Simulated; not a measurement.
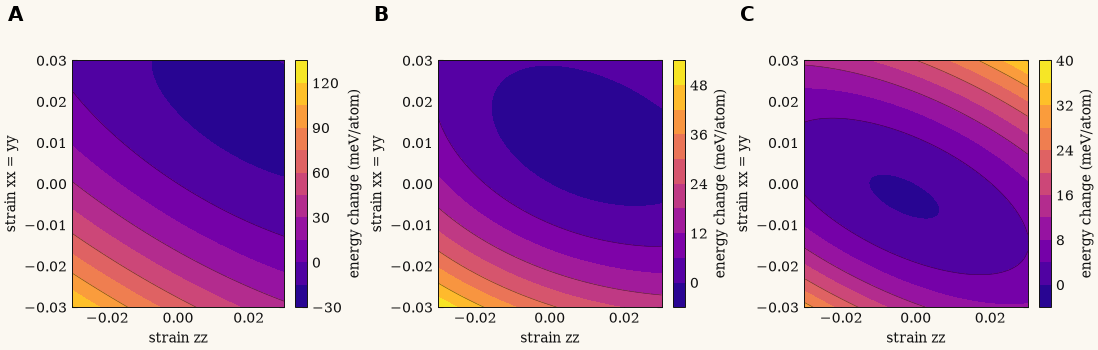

Each panel shows the map of the energy change over strain zz and strain xx = yy for one of these solids: Bi₂TeSe₂, R-3m (No. 166), 29.4 Å³/atom; CsCdCl₃, Pm-3m (No. 221), 28.1 Å³/atom; PbF₂, Fm-3m (No. 225), 17.5 Å³/atom.

How it was computed, with an electronic-structure code: biaxial strain in the xy plane and strain along z of a crystal, fractional coordinates fixed, by plane-wave density functional theory with PAW datasets, free energies less that of the undisturbed cell, pressure positive in compression. Level: r2SCAN, no spin polarisation.

Q: Match the panels to the solids.

A: A is Bi₂TeSe₂ (energy change from −19 meV/atom to 121 meV/atom); B is CsCdCl₃ (energy change from −3.25 meV/atom to 52.86 meV/atom); C is PbF₂ (energy change from 0.00 meV/atom to 36.28 meV/atom).

For Bi₂TeSe₂, limits of the calculation: reference crystal is not relaxed.

For CsCdCl₃, limits of the calculation: reference crystal is not relaxed.

For PbF₂, limits of the calculation: reference crystal is not relaxed.

Timing: 73 of the runs behind this (r2SCAN single point; inputs of 3 to 5 atoms) took 4.9 to 48 s of wall time each (median 26 s), on one thread of Arm Neoverse V1. The hosts were shared, and the program was a development build.
